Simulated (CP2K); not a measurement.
# NaH (Fm-3m) in CP2K: equation of state, part 2 of 2

CP2K 2026.2.

### Step 7. Single point, PBEsol, 13.66 Å³/atom (volume scaled by 0.94)

File nah_eos.inp:

```
&GLOBAL
  PROJECT nah_eos
  RUN_TYPE ENERGY_FORCE
  PRINT_LEVEL LOW
&END GLOBAL
&FORCE_EVAL
  METHOD QS
  STRESS_TENSOR ANALYTICAL
  &DFT
    BASIS_SET_FILE_NAME BASIS_MOLOPT_UZH
    POTENTIAL_FILE_NAME POTENTIAL_UZH
    WFN_RESTART_FILE_NAME previous-RESTART.kp
    &MGRID
      CUTOFF 1350
      REL_CUTOFF 60
      NGRIDS 4
    &END MGRID
    &QS
      METHOD GPW
      EPS_DEFAULT 1.0E-10
    &END QS
    &KPOINTS
      SCHEME MONKHORST-PACK 9 9 9
      GAMMA_CENTERED T
      SYMMETRY T
      SYMMETRY_BACKEND SPGLIB
    &END KPOINTS
    &SCF
      SCF_GUESS RESTART
      EPS_SCF 1.0E-6
      MAX_SCF 100
      ADDED_MOS 10
      CHOLESKY OFF
      EPS_EIGVAL 1.0E-7
      &DIAGONALIZATION ON
        ALGORITHM STANDARD
      &END DIAGONALIZATION
      &MIXING ON
        METHOD BROYDEN_MIXING
        ALPHA 0.4
        BETA 1.5
        NBUFFER 8
      &END MIXING
      &SMEAR ON
        METHOD FERMI_DIRAC
        ELECTRONIC_TEMPERATURE 580.23
      &END SMEAR
    &END SCF
    &XC
      &XC_FUNCTIONAL
        &GGA_X_PBE_SOL
        &END GGA_X_PBE_SOL
        &GGA_C_PBE_SOL
        &END GGA_C_PBE_SOL
      &END XC_FUNCTIONAL
    &END XC
    &PRINT
      &KPOINTS ON
      &END KPOINTS
      &MULLIKEN ON
      &END MULLIKEN
      &MO ON
        ENERGIES T
        OCCUPATION_NUMBERS T
        &EACH
          QS_SCF 0
        &END EACH
        ADD_LAST NUMERIC
      &END MO
    &END PRINT
  &END DFT
  &SUBSYS
    &CELL
      A 3.3802392635 0.0000000000 0.0000000000
      B 1.6901196318 2.9273730731 0.0000000000
      C 1.6901196318 0.9757910243 2.7599538013
      PERIODIC XYZ
    &END CELL
    &COORD
      SCALED
      Na  0.0000000000 0.0000000000 0.0000000000
      H   0.5000000000 0.5000000000 0.5000000000
    &END COORD
    &KIND Na
      BASIS_SET TZVP-MOLOPT-PBE-GTH-q9
      POTENTIAL GTH-PBE-q9
    &END KIND
    &KIND H
      BASIS_SET TZVP-MOLOPT-PBE-GTH-q1
      POTENTIAL GTH-PBE-q1
    &END KIND
    &PRINT
      &ATOMIC_COORDINATES ON
      &END ATOMIC_COORDINATES
      &CELL ON
      &END CELL
    &END PRINT
  &END SUBSYS
  &PRINT
    &FORCES ON
    &END FORCES
    &STRESS_TENSOR ON
    &END STRESS_TENSOR
  &END PRINT
&END FORCE_EVAL
```

Potentials or basis: POTENTIAL_UZH Na GTH-PBE-q9, H GTH-PBE-q1; TZVP-MOLOPT-PBE-GTH basis.

Run with:

```console
$ OMP_NUM_THREADS=1 cp2k.psmp -i nah_eos.inp -o nah_eos.out
```

nah_eos.out:

```text

 CP2K| version string:                                       CP2K version 2026.2
 CP2K| Input file name                                               nah_eos.inp

 GLOBAL| Force Environment number                                              1
 GLOBAL| Basis set file name                                    BASIS_MOLOPT_UZH
 GLOBAL| Potential file name                                       POTENTIAL_UZH
 GLOBAL| MM Potential file name                                     MM_POTENTIAL
 GLOBAL| Coordinate file name                                      __STD_INPUT__
 GLOBAL| Method name                                                        CP2K
 GLOBAL| Project name                                                    nah_eos
 GLOBAL| Run type                                                   ENERGY_FORCE
 GLOBAL| FFT library                                                       FFTW3
[... 8 lines left out ...]
 GLOBAL| CPU model name                                                  UNKNOWN

 CELL| Volume [angstrom^3]:                                            27.310354
 CELL| Vector a [angstrom]:       3.380     0.000     0.000   |a| =     3.380239
 CELL| Vector b [angstrom]:       1.690     2.927     0.000   |b| =     3.380239
 CELL| Vector c [angstrom]:       1.690     0.976     2.760   |c| =     3.380239
 CELL| Angle (b,c), alpha [degree]:                                    60.000000
 CELL| Angle (a,c), beta  [degree]:                                    60.000000
 CELL| Angle (a,b), gamma [degree]:                                    60.000000
 CELL| Numerically orthorhombic:                                              NO
 CELL| Periodicity                                                           XYZ

 CELL_REF| Volume [angstrom^3]:                                        27.310354
 CELL_REF| Vector a [angstrom     3.380     0.000     0.000   |a| =     3.380239
 CELL_REF| Vector b [angstrom     1.690     2.927     0.000   |b| =     3.380239
 CELL_REF| Vector c [angstrom     1.690     0.976     2.760   |c| =     3.380239
 CELL_REF| Angle (b,c), alpha [degree]:                                60.000000
 CELL_REF| Angle (a,c), beta  [degree]:                                60.000000
[... 15 lines left out ...]
                             - Atoms:                                          2
                             - Shell sets:                                     2
                             - Shells:                                        10
                             - Primitive Cartesian functions:                 12
                             - Cartesian basis functions:                     16
[... 136 lines left out ...]
 MO|      2              -0.797455             -21.699843               2.000000
 MO|      3              -0.794049             -21.607168               2.000000
 MO|      4              -0.794049             -21.607168               2.000000
 MO|      5              -0.028186              -0.766980               2.000000
 MO|      6               0.157349               4.281689               0.000000
 MO|      7               0.425824              11.587256               0.000000
 MO|      8               0.663550              18.056118               0.000000
 MO|      9               0.663550              18.056119               0.000000
 MO|     10               0.832020              22.640413               0.000000
 MO|     11               1.311050              35.675490               0.000000
 MO|     12               1.311050              35.675490               0.000000
 MO|     13               1.369483              37.265531               0.000000
[... 277 lines left out ...]
 MO|      5               0.009980               0.271562               2.000000
 MO|      6               0.208075               5.662008               0.000000
 MO|      7               0.287546               7.824537               0.000000
 MO|      8               0.413171              11.242950               0.000000
 MO|      9               0.580523              15.796830               0.000000
 MO|     10               1.080327              29.397205               0.000000
 MO|     11               1.576386              42.895632               0.000000
 MO|     12               2.006691              54.604826               0.000000
 MO|     13               2.129157              57.937309               0.000000
 MO|     14               3.844806             104.622481               0.000000
 MO|     15               5.531863             150.529653               0.000000
 MO| Sum:                                                              10.000000
 MO| E(Fermi):            0.106125 a.u.          2.887809 eV
 MO| Band gap:            0.198095 a.u.          5.390446 eV

 [... the levels of further k-points ...]

 !-----------------------------------------------------------------------------!
                     Mulliken Population Analysis

 #  Atom  Element  Kind  Atomic population                           Net charge
       1     Na       1          8.507592                              0.492408
       2     H        2          1.492408                             -0.492408
 # Total charge                             10.000000                  0.000000

 !-----------------------------------------------------------------------------!

 ENERGY| Total FORCE_EVAL ( QS ) energy [hartree]            -48.385391268860971

 FORCES| Atomic forces [hartree/bohr]
 FORCES|   Atom     x               y               z               |f|
 FORCES|      1 -5.39017961E-11  2.46659107E-10 -1.46630335E-09   1.48788159E-09
 FORCES|      2 -1.06788813E-11 -2.32786945E-11  5.91611728E-11   6.44668946E-11
 FORCES| Sum    -6.45806774E-11  2.23380413E-10 -1.40714218E-09
 FORCES| Total atomic force                                       1.42622529E-09

 STRESS| Analytical stress tensor [bar]
 STRESS|                        x                   y                   z
 STRESS|      x        4.52890102710E+03   3.12169907579E+01   2.20738021878E+01
 STRESS|      y        3.12169907579E+01   4.49278591589E+03   1.27686138917E+01
 STRESS|      z        2.20738021878E+01   1.27686138917E+01   4.48378920513E+03
 STRESS| 1/3 Trace                                             4.50182538271E+03
 STRESS| Determinant                                           9.12260957620E+10

 STRESS| Eigenvectors and eigenvalues of the analytical stress tensor [bar]
 STRESS|                        1                   2                   3
 STRESS| Eigenvalues   4.47474709074E+03   4.47480693477E+03   4.55592212261E+03
 STRESS|      x           0.121421243646     -0.564239360213      0.816633838374
 STRESS|      y          -0.704835803944      0.530275815910      0.471183667521
 STRESS|      z           0.698901546049      0.632804474895      0.333309354029
```

Wall time 39 s (1 thread of Arm Neoverse V2, shared host); peak memory 0.43 GiB.

Results:

* Free energy: -1316.6335 eV
* Pressure: 0.5 GPa
* Band gap on the k mesh: 4.01 eV, indirect (least direct gap 4.78 eV)
* Mulliken charges: Na +0.49; H -0.49 e

Caveat: Mulliken charges move with the basis; the potentials were made for another functional, which shifts forces and pressure; an odd mesh through Γ misses points on the zone boundary, where band edges often lie; the basis of atomic orbitals isn't converged, which shifts pressures, moduli and gaps.

### Step 8. Single point, PBEsol, 15.40 Å³/atom (volume scaled by 1.06)

Edit nah_eos.inp of step 7 so:

```diff
@@ -73,5 +73,5 @@
     &CELL
-      A 3.3802392635 0.0000000000 0.0000000000
-      B 1.6901196318 2.9273730731 0.0000000000
-      C 1.6901196318 0.9757910243 2.7599538013
+      A 3.5183586877 0.0000000000 0.0000000000
+      B 1.7591793438 3.0469880032 0.0000000000
+      C 1.7591793438 1.0156626677 2.8727278389
       PERIODIC XYZ
```

Run with:

```console
$ OMP_NUM_THREADS=1 cp2k.psmp -i nah_eos.inp -o nah_eos.out
```

It took 36 s on 1 thread of Arm Neoverse V2, shared host; peak memory 0.48 GiB.

The run converged. Its results:

- Free energy: -1316.6128 eV
- Pressure: -2.0 GPa
- Band gap on the k mesh: 3.77 eV, indirect (least direct gap 4.49 eV)
- Mulliken charges: Na +0.46; H -0.46 e

Caveat: Mulliken charges move with the basis; the potentials were made for another functional, which shifts forces and pressure; an odd mesh through Γ misses points on the zone boundary, where band edges often lie; the basis of atomic orbitals isn't converged, which shifts pressures, moduli and gaps.

### Step 9. Equation of state, PBEsol

Potentials or basis: POTENTIAL_UZH Na GTH-PBE-q9, H GTH-PBE-q1; TZVP-MOLOPT-PBE-GTH basis.

No new run: the results of the series are fitted here.

What came out:

* Equilibrium volume: 13.89 Å³/atom (rough: see the caveat)
* Bulk modulus: 30 GPa (rough)

Energy against volume, from the lowest point:
```tsv
volume (Å³/atom)	energy (meV/atom)
13.655	0.35
13.946	0.00
14.236	0.53
14.527	2.49
14.817	4.58
15.108	7.33
15.398	10.67
```

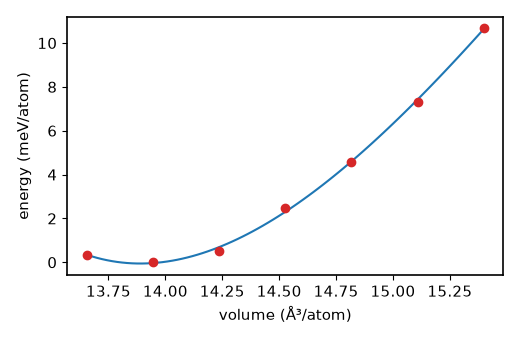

The points and the Birch-Murnaghan fit.

Caveat: the fit is doubtful: noisy points or a state that changes with volume; the potentials were made for another functional, which shifts forces and pressure; the basis of atomic orbitals isn't converged, which shifts pressures, moduli and gaps.
